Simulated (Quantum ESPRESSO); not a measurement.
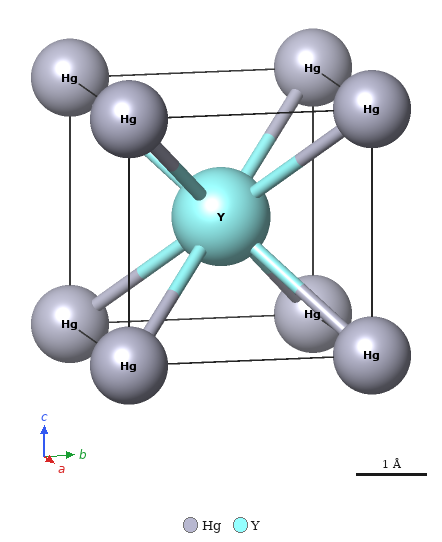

The input geometry (ball-and-stick view of the cell of the calculation, seen slightly off an axis). Near neighbours in the crystal (not all of them lie inside the picture): Hg has 8 Y at 3.12 Å; Y has 8 Hg at 3.12 Å.

**Single-point calculation, with input and output: YHg**

- system: YHg (2 atoms in the cell)
- method: Kohn-Sham DFT of a periodic cell, PBE, SSSP 1.3 efficiency PBE, no spin polarisation (Quantum ESPRESSO 7.5)

The structure derives from an entry of the Crystallography Open Database. The volume is scaled by 0.94.

**Log**
```
This program is part of the open-source Quantum ESPRESSO suite
     for quantum simulation of materials; please cite
         "P. Giannozzi et al., J. Phys.:Condens. Matter 21 395502 (2009);
         "P. Giannozzi et al., J. Phys.:Condens. Matter 29 465901 (2017);
         "P. Giannozzi et al., J. Chem. Phys. 152 154105 (2020);
          URL
     in publications or presentations arising from this work. More details at

     Message from routine setup:
     using ibrav=0 with symmetry is DISCOURAGED, use correct ibrav instead

     G-vector sticks info
     --------------------
     sticks:   dense  smooth     PW     G-vecs:    dense   smooth      PW
     Sum        1617     885    261                49317    19933    3191

     Using Slab Decomposition

     bravais-lattice index     =            0
     lattice parameter (alat)  =       6.8122  a.u.
     unit-cell volume          =     316.1316 (a.u.)^3
     number of atoms/cell      =            2
     number of atomic types    =            2
     number of electrons       =        31.00
     number of Kohn-Sham states=           23
     kinetic-energy cutoff     =      60.0000  Ry
     charge density cutoff     =     440.0000  Ry
     scf convergence threshold =      4.0E-10
     mixing beta               =       0.5000
     number of iterations used =            8  plain     mixing
     Exchange-correlation= SLA  PW   PBE  PBE
                           (   1   4   3   4   0   0   0)

     celldm(1)=   6.812230  celldm(2)=   0.000000  celldm(3)=   0.000000
     celldm(4)=   0.000000  celldm(5)=   0.000000  celldm(6)=   0.000000

     crystal axes: (cart. coord. in units of alat)
               a(1) = (   1.000000   0.000000   0.000000 )
               a(2) = (   0.000000   1.000000   0.000000 )
               a(3) = (   0.000000   0.000000   1.000000 )

     reciprocal axes: (cart. coord. in units 2 pi/alat)
               b(1) = (  1.000000  0.000000  0.000000 )
               b(2) = (  0.000000  1.000000  0.000000 )
               b(3) = (  0.000000  0.000000  1.000000 )

     PseudoPot. # 1 for Hg read from file:
     Hg_ONCV_PBE-1.0.oncvpsp.upf
     Pseudo is Norm-conserving, Zval = 20.0
     Generated using ONCVPSP code by D. R. Hamann
     Using radial grid of 1262 points,  8 beta functions with:
                l(1) =   0
                l(2) =   0
                l(3) =   1
                l(4) =   1
                l(5) =   2
                l(6) =   2
                l(7) =   3
                l(8) =   3

     PseudoPot. # 2 for Y  read from file:
     Y_pbe_v1.uspp.F.UPF
     Pseudo is Ultrasoft + core correction, Zval = 11.0
     Generated by new atomic code, or converted to UPF format
     Using radial grid of  885 points,  6 beta functions with:
                l(1) =   0
                l(2) =   0
                l(3) =   1
                l(4) =   1
                l(5) =   2
                l(6) =   2
     Q(r) pseudized with  6 coefficients,  rinner =    1.200   1.200   1.200
                                                       1.200   1.200

     atomic species   valence    mass     pseudopotential
     Hg               20.00   200.59200     Hg( 1.00)
     Y                11.00    88.90580     Y ( 1.00)

     48 Sym. Ops., with inversion, found

   Cartesian axes

     site n.     atom                  positions (alat units)
         1        Hg     tau(   1) = (   0.0000000   0.0000000   0.0000000  )
         2        Y      tau(   2) = (   0.5000000   0.5000000   0.5000000  )

     number of k points=    20  Fermi-Dirac smearing, width (Ry)=  0.0037
                       cart. coord. in units 2pi/alat
        k(    1) = (   0.0000000   0.0000000   0.0000000), wk =   0.0058309
        k(    2) = (   0.0000000   0.0000000   0.1428571), wk =   0.0349854
        k(    3) = (   0.0000000   0.0000000   0.2857143), wk =   0.0349854
        k(    4) = (   0.0000000   0.0000000   0.4285714), wk =   0.0349854
        k(    5) = (   0.0000000   0.1428571   0.1428571), wk =   0.0699708
        k(    6) = (   0.0000000   0.1428571   0.2857143), wk =   0.1399417
        k(    7) = (   0.0000000   0.1428571   0.4285714), wk =   0.1399417
        k(    8) = (   0.0000000   0.2857143   0.2857143), wk =   0.0699708
        k(    9) = (   0.0000000   0.2857143   0.4285714), wk =   0.1399417
        k(   10) = (   0.0000000   0.4285714   0.4285714), wk =   0.0699708
        k(   11) = (   0.1428571   0.1428571   0.1428571), wk =   0.0466472
        k(   12) = (   0.1428571   0.1428571   0.2857143), wk =   0.1399417
        k(   13) = (   0.1428571   0.1428571   0.4285714), wk =   0.1399417
        k(   14) = (   0.1428571   0.2857143   0.2857143), wk =   0.1399417
        k(   15) = (   0.1428571   0.2857143   0.4285714), wk =   0.2798834
        k(   16) = (   0.1428571   0.4285714   0.4285714), wk =   0.1399417
        k(   17) = (   0.2857143   0.2857143   0.2857143), wk =   0.0466472
        k(   18) = (   0.2857143   0.2857143   0.4285714), wk =   0.1399417
        k(   19) = (   0.2857143   0.4285714   0.4285714), wk =   0.1399417
        k(   20) = (   0.4285714   0.4285714   0.4285714), wk =   0.0466472

     Dense  grid:    49317 G-vectors     FFT dimensions: (  45,  45,  45)

     Smooth grid:    19933 G-vectors     FFT dimensions: (  36,  36,  36)

     Initial potential from superposition of free atoms

     starting charge      30.9955, renormalised to      31.0000

     negative rho (up, down):  4.322E-02 0.000E+00
     Starting wfcs are   23 randomized atomic wfcs

     Self-consistent Calculation

     iteration #  1     ecut=    60.00 Ry     beta= 0.50
     Davidson diagonalization with overlap
     ethr =  1.00E-02,  avg # of iterations =  5.8

     Threshold (ethr) on eigenvalues was too large:
     Diagonalizing with lowered threshold

     Davidson diagonalization with overlap
     ethr =  3.31E-04,  avg # of iterations =  2.1

     negative rho (up, down):  4.297E-02 0.000E+00

     total energy              =    -397.67387632 Ry
     estimated scf accuracy    <       0.10699758 Ry

     iteration #  2     ecut=    60.00 Ry     beta= 0.50
     Davidson diagonalization with overlap
     ethr =  3.45E-04,  avg # of iterations =  3.1

     negative rho (up, down):  4.307E-02 0.000E+00

     total energy              =    -397.70617127 Ry
     estimated scf accuracy    <       0.02647920 Ry

     iteration #  3     ecut=    60.00 Ry     beta= 0.50
     Davidson diagonalization with overlap
     ethr =  8.54E-05,  avg # of iterations =  3.2

     negative rho (up, down):  4.321E-02 0.000E+00

     total energy              =    -397.71077981 Ry
     estimated scf accuracy    <       0.00106817 Ry

     iteration #  4     ecut=    60.00 Ry     beta= 0.50
     Davidson diagonalization with overlap
     ethr =  3.45E-06,  avg # of iterations =  5.4

     negative rho (up, down):  4.325E-02 0.000E+00

     total energy              =    -397.71091028 Ry
     estimated scf accuracy    <       0.00012345 Ry

     iteration #  5     ecut=    60.00 Ry     beta= 0.50
     Davidson diagonalization with overlap
     ethr =  3.98E-07,  avg # of iterations =  2.0

     negative rho (up, down):  4.325E-02 0.000E+00

     total energy              =    -397.71094171 Ry
     estimated scf accuracy    <       0.00000613 Ry

     iteration #  6     ecut=    60.00 Ry     beta= 0.50
     Davidson diagonalization with overlap
     ethr =  1.98E-08,  avg # of iterations =  3.7

     negative rho (up, down):  4.325E-02 0.000E+00

     total energy              =    -397.71094370 Ry
     estimated scf accuracy    <       0.00000144 Ry

     iteration #  7     ecut=    60.00 Ry     beta= 0.50
     Davidson diagonalization with overlap
     ethr =  4.65E-09,  avg # of iterations =  2.1

     negative rho (up, down):  4.324E-02 0.000E+00

     total energy              =    -397.71094398 Ry
     estimated scf accuracy    <       0.00000002 Ry

     iteration #  8     ecut=    60.00 Ry     beta= 0.50
     Davidson diagonalization with overlap
     ethr =  5.02E-11,  avg # of iterations =  4.5

     negative rho (up, down):  4.325E-02 0.000E+00

     total energy              =    -397.71094400 Ry
     estimated scf accuracy    <       0.00000001 Ry

     iteration #  9     ecut=    60.00 Ry     beta= 0.50
     Davidson diagonalization with overlap
     ethr =  4.65E-11,  avg # of iterations =  2.6

     negative rho (up, down):  4.325E-02 0.000E+00

     End of self-consistent calculation

          k = 0.0000 0.0000 0.0000 (  2517 PWs)   bands (ev):

  -100.5986 -48.9061 -48.9061 -48.9061 -27.8862  -7.7738  -7.7738  -7.7738
     6.8695   7.1438   7.1438   7.8309   7.8309   7.8309  15.4142  15.4142
    19.2127  19.2127  19.2127  19.8363  19.8363  19.8363  23.8043

          k = 0.0000 0.0000 0.1429 (  2485 PWs)   bands (ev):

  -100.5985 -48.9068 -48.9061 -48.9061 -27.8820  -7.8379  -7.7698  -7.7698
     7.1397   7.1780   7.3031   7.8080   7.8080   7.8447  15.2566  15.3509
    17.9558  17.9558  18.8541  19.1512  21.3813  21.3813  24.9813

          k = 0.0000 0.0000 0.2857 (  2493 PWs)   bands (ev):

  -100.5985 -48.9084 -48.9060 -48.9060 -27.8725  -7.9786  -7.7609  -7.7609
     7.2569   7.4090   7.7580   7.7580   7.8759   8.2056  13.9550  15.2042
    16.8466  16.8466  18.7794  19.0144  23.4008  23.4008  25.2654

          k = 0.0000 0.0000 0.4286 (  2480 PWs)   bands (ev):

  -100.5985 -48.9096 -48.9059 -48.9059 -27.8649  -8.0882  -7.7538  -7.7538
     7.3223   7.5763   7.7194   7.7194   7.9012   9.6322  11.9622  15.0819
    16.2576  16.2576  18.9060  19.9658  24.6917  24.6991  25.6088

          k = 0.0000 0.1429 0.1429 (  2480 PWs)   bands (ev):

  -100.5985 -48.9068 -48.9068 -48.9060 -27.8778  -7.8392  -7.8254  -7.7654
     7.2185   7.3373   7.4390   7.7747   7.8394   7.8505  15.2388  15.3189
    16.8322  17.6190  18.9474  19.8110  20.5609  22.1634  26.0226

          k = 0.0000 0.1429 0.2857 (  2495 PWs)   bands (ev):

  -100.5985 -48.9083 -48.9067 -48.9059 -27.8685  -7.9701  -7.8193  -7.7554
     7.3002   7.5064   7.6367   7.7204   7.8437   8.4900  14.0665  15.3056
    16.3340  16.9659  18.8037  19.3125  21.8351  23.7141  25.3210

          k = 0.0000 0.1429 0.4286 (  2475 PWs)   bands (ev):

  -100.5985 -48.9096 -48.9066 -48.9058 -27.8611  -8.0767  -7.8096  -7.7474
     7.3568   7.5794   7.6793   7.6842   7.8313   9.7530  12.2792  15.3378
    16.0548  16.5456  18.7454  20.0277  23.0542  24.6129  25.0212

          k = 0.0000 0.2857 0.2857 (  2480 PWs)   bands (ev):

  -100.5985 -48.9082 -48.9082 -48.9058 -27.8597  -7.9596  -7.9390  -7.7429
     7.3162   7.4522   7.6477   7.7618   7.8033   9.1666  14.0878  15.0414
    16.1316  17.1849  18.5042  19.7905  20.9247  24.2470  24.4494

          k = 0.0000 0.2857 0.4286 (  2489 PWs)   bands (ev):

  -100.5985 -48.9095 -48.9081 -48.9057 -27.8526  -8.0508  -7.9328  -7.7329
     7.3193   7.3553   7.6055   7.6821   7.9807  10.0298  13.1852  15.2983
    16.0276  17.2698  18.4386  20.0532  21.6173  23.1803  24.5710

          k = 0.0000 0.4286 0.4286 (  2478 PWs)   bands (ev):

  -100.5985 -48.9094 -48.9094 -48.9057 -27.8457  -8.0316  -8.0276  -7.7213
     7.1801   7.2863   7.5453   7.5667   8.2221  10.3883  14.2150  14.6927
    16.0552  17.9734  18.2470  20.1174  21.2202  22.4638  23.5501

          k = 0.1429 0.1429 0.1429 (  2481 PWs)   bands (ev):

  -100.5985 -48.9067 -48.9067 -48.9067 -27.8738  -7.8375  -7.8212  -7.8212
     7.3603   7.3603   7.5751   7.7508   7.7508   7.9947  15.3313  15.3313
    16.3536  17.7218  17.7218  20.7997  21.2843  21.2843  26.9547

          k = 0.1429 0.1429 0.2857 (  2487 PWs)   bands (ev):

  -100.5985 -48.9083 -48.9066 -48.9066 -27.8646  -7.9619  -7.8154  -7.8117
     7.4128   7.5381   7.6196   7.6987   7.7680   8.6783  14.2544  15.3727
    16.4682  16.5460  18.1336  20.0997  21.6297  23.0961  26.0656

          k = 0.1429 0.1429 0.4286 (  2480 PWs)   bands (ev):

  -100.5985 -48.9095 -48.9065 -48.9065 -27.8573  -8.0665  -7.8041  -7.8030
     7.4559   7.5072   7.6583   7.7051   7.7802   9.8380  12.5717  15.4871
    15.8243  16.9385  18.4537  20.2064  22.2283  24.1366  24.5576

          k = 0.1429 0.2857 0.2857 (  2489 PWs)   bands (ev):

  -100.5985 -48.9082 -48.9082 -48.9065 -27.8558  -7.9507  -7.9344  -7.8004
     7.4547   7.4981   7.6276   7.6918   7.8081   9.2625  14.3955  14.9238
    16.4472  16.7429  17.8221  20.6259  20.8737  23.4685  24.6212

          k = 0.1429 0.2857 0.4286 (  2482 PWs)   bands (ev):

  -100.5985 -48.9094 -48.9081 -48.9064 -27.8487  -8.0433  -7.9273  -7.7897
     7.3540   7.4966   7.5898   7.6419   7.9832  10.1034  13.3290  14.9492
    16.3072  17.5410  18.1717  20.3867  20.7237  23.2918  24.1512

          k = 0.1429 0.4286 0.4286 (  2486 PWs)   bands (ev):

  -100.5985 -48.9093 -48.9093 -48.9063 -27.8419  -8.0260  -8.0228  -7.7786
     7.2394   7.4668   7.5337   7.5535   8.2242  10.5058  14.0372  14.3098
    16.3480  18.2794  18.5670  19.6581  20.3661  22.5388  24.1728

          k = 0.2857 0.2857 0.2857 (  2482 PWs)   bands (ev):

  -100.5985 -48.9081 -48.9080 -48.9080 -27.8471  -7.9336  -7.9240  -7.9240
     7.4518   7.5851   7.5851   7.8178   7.8178   9.6716  14.5895  14.5895
    16.3203  17.3255  17.3255  19.8068  22.4538  22.4538  24.3739

          k = 0.2857 0.2857 0.4286 (  2464 PWs)   bands (ev):

  -100.5985 -48.9093 -48.9080 -48.9080 -27.8401  -8.0264  -7.9156  -7.9140
     7.3634   7.5536   7.5581   7.8247   8.0316  10.3972  13.5610  14.2876
    17.2128  17.3965  18.2127  19.1669  21.1235  23.7824  23.8662

          k = 0.2857 0.4286 0.4286 (  2452 PWs)   bands (ev):

  -100.5985 -48.9092 -48.9092 -48.9079 -27.8331  -8.0134  -8.0122  -7.9047
     7.3573   7.5106   7.5173   7.8970   8.2285  10.9303  13.5984  13.6328
    16.8785  17.5561  19.0655  19.2650  21.0696  22.7082  24.3314

          k = 0.4286 0.4286 0.4286 (  2467 PWs)   bands (ev):

  -100.5984 -48.9091 -48.9091 -48.9091 -27.8261  -8.0036  -8.0036  -8.0031
     7.4410   7.4950   7.4950   8.2314   8.2314  11.7309  13.1903  13.1903
    14.9738  19.3438  19.3438  19.9386  21.8967  21.8967  24.0054

     the Fermi energy is    15.1321 ev

!    total energy              =    -397.71094400 Ry
     estimated scf accuracy    <          2.4E-11 Ry
     smearing contrib. (-TS)   =      -0.00084073 Ry
     internal energy E=F+TS    =    -397.71010327 Ry

     The total energy is F=E-TS. E is the sum of the following terms:
     one-electron contribution =    -175.10422395 Ry
     hartree contribution      =      95.71086302 Ry
     xc contribution           =     -49.52314476 Ry
     ewald contribution        =    -268.79359758 Ry

     convergence has been achieved in   9 iterations

     negative rho (up, down):  4.325E-02 0.000E+00

     Forces acting on atoms (cartesian axes, Ry/au):

     atom    1 type  1   force =     0.00000000    0.00000000    0.00000000
     atom    2 type  2   force =     0.00000000    0.00000000    0.00000000

     Total force =     0.000000     Total SCF correction =     0.000000

     Computing stress (Cartesian axis) and pressure

     negative rho (up, down):  4.325E-02 0.000E+00
          total   stress  (Ry/bohr**3)                   (kbar)     P=       79.93
   0.00054336   0.00000000   0.00000000           79.93        0.00        0.00
   0.00000000   0.00054336   0.00000000            0.00       79.93        0.00
   0.00000000   0.00000000   0.00054336            0.00        0.00       79.93

=------------------------------------------------------------------------------=
   JOB DONE.
=------------------------------------------------------------------------------=
```

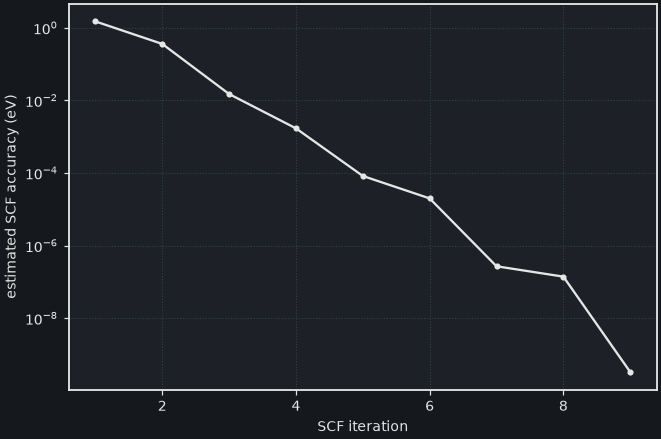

Convergence of the self-consistent field: estimated SCF accuracy against the iteration. The field takes 9 iterations in all.

The run was set up as follows.

**The input**
```
&CONTROL
  calculation = 'scf'
  prefix = 'pwscf'
  outdir = './tmp'
  pseudo_dir = './pseudo'
  tprnfor = .true.
  tstress = .true.
  disk_io = 'nowf'
/
&SYSTEM
  ibrav = 0
  nat = 2
  ntyp = 2
  ecutwfc = 60
  ecutrho = 440
  nbnd = 23
  occupations = 'smearing'
  smearing = 'fd'
  degauss = 0.00367493
/
&ELECTRONS
  conv_thr = 4d-10
  electron_maxstep = 120
  mixing_beta = 0.5
/
ATOMIC_SPECIES
Hg   200.5920 Hg_ONCV_PBE-1.0.oncvpsp.upf
Y     88.9058 Y_pbe_v1.uspp.F.UPF
CELL_PARAMETERS angstrom
   3.6048768801    0.0000000000    0.0000000000
   0.0000000000    3.6048768801    0.0000000000
   0.0000000000    0.0000000000    3.6048768801
ATOMIC_POSITIONS crystal
Hg     0.0000000000    0.0000000000    0.0000000000
Y      0.5000000000    0.5000000000    0.5000000000
K_POINTS automatic
7 7 7 0 0 0
```

Launch command:
```bash
OMP_NUM_THREADS=1 pw.x -in pw.in > pw.out
```

**Results in brief**

```tsv
quantity	value
outcome	converged
space group (tolerance 0.01 Å)	Pm-3m (221)
electrons treated	31
free energy	−5411.1331 eV
Fermi energy	15.132 eV
gap on the k-point mesh	none (metallic)
pressure	7.99 GPa
largest force (length of the vector)	under 0.001 eV/Å
hardware	1 thread of Arm Neoverse V2, 24 GiB of memory available, shared host
wall time	20 s
peak memory	0.25 GiB
```

**Remarks**

Notes on the run: negative rho. Spin–orbit coupling is left out, which matters for Hg. The cell is under a pressure of 8.0 GPa at this level, so it is not at its volume of zero pressure.
